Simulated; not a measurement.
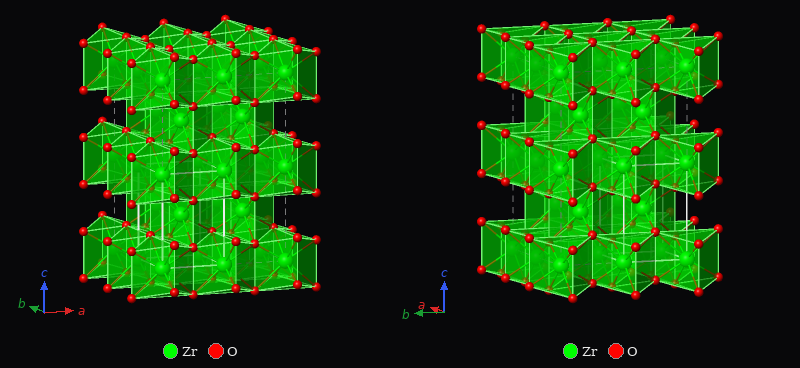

Polyhedra are drawn about Zr (bonds: O–Zr below 2.7 Å); other atoms are plain spheres. Two views of the same piece.

ZrO2 (space group P4_2/nmc, No. 137). Coordinates: the end point of a relaxation with DFT, PBEsol, plane waves, PAW.

Sharing among the drawn polyhedra:

```
site  polyhedron  corner-sharing neighbours  edge-sharing  face-sharing   bond (Å)
  Zr   ZrO8 cube                          0            12             0  2.07–2.37
```

They form a three-dimensional framework of edge-sharing cubes.

Cost: a run of the PBEsol relaxation behind this needed 15 s of wall time on 2 threads of Intel Xeon Platinum 8488C (Sapphire Rapids). Shared host; development build.
